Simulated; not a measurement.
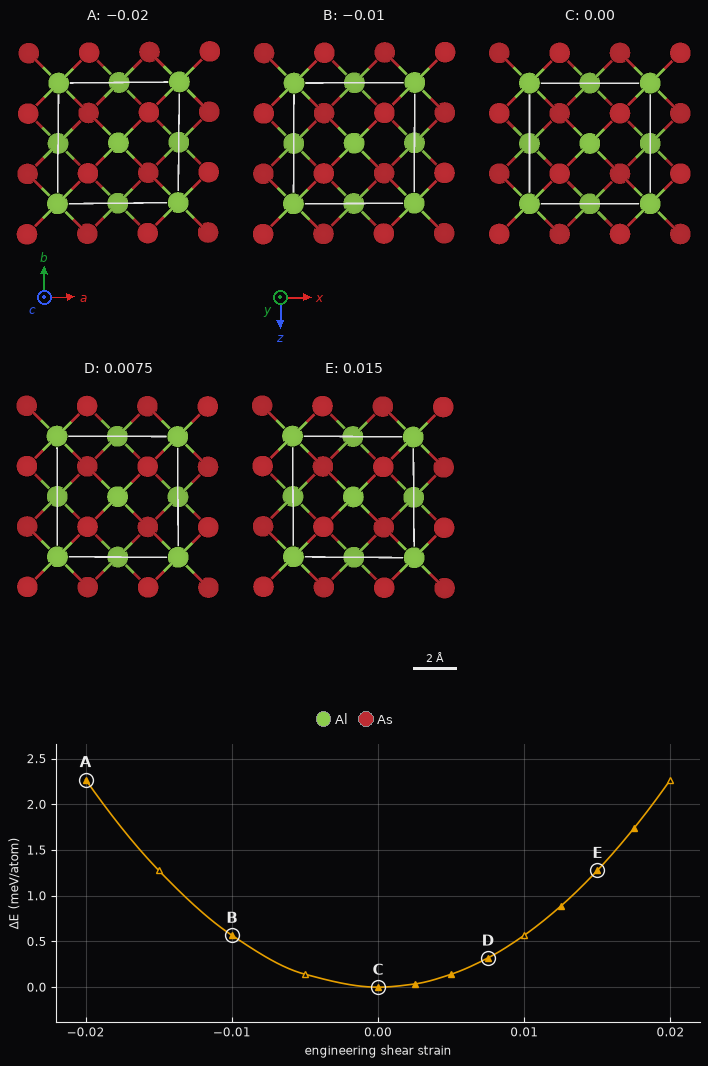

Crystalline AlAs (F-43m): the cell is strained in shear in the xz plane, with the atoms kept at their fractional coordinates. x, y and z are the Cartesian axes of the input. The lettered frames are marked on the plot. Hollow markers are points alike by symmetry, not computed again. The picture is a ball-and-stick view of the conventional cell (4 times the calculation's cell), seen along the c axis. Lengths and directions refer to the drawn axes.

These are results of an electronic-structure code, DFT PBE, scalar-relativistic, plane waves, PAW, not measurements. (plane-wave cutoff 420 eV; k-point mesh 8 × 8 × 8; occupations gaussian; smearing width 0.05 eV; no spin polarisation). Energies (free energies at the smearing named) are counted from the cell as listed in its source, which wasn't relaxed.

### Read off the main features of the energy profile.

Of the computed points the lowest is at the strain 0.00, 0.00 meV/atom. The unrelaxed reference is under a pressure of 2.6 GPa. The distortion takes the space group from F-43m to Imm2. At the strain −0.02 the cell of the drawing goes γ 90.0° → 88.9°.

The computed points:

| engineering shear strain | ΔE (meV/atom) |
| --- | --- |
| −0.0200 | 2.27 |
| −0.0150 | 1.28 |
| −0.0100 | 0.57 |
| −0.0050 | 0.14 |
| 0.0000 | 0.00 |
| 0.0025 | 0.03 |
| 0.0050 | 0.14 |
| 0.0075 | 0.32 |
| 0.0100 | 0.57 |
| 0.0125 | 0.89 |
| 0.0150 | 1.28 |
| 0.0175 | 1.74 |
| 0.0200 | 2.27 |

Points that are alike by symmetry were computed once.

Time and hardware: 9 of the runs behind this (PBE single point; inputs of 2 atoms) took 1.2 to 3.4 s of wall time each (median 3.3 s), on one thread (processor not recorded). The program was a development build.
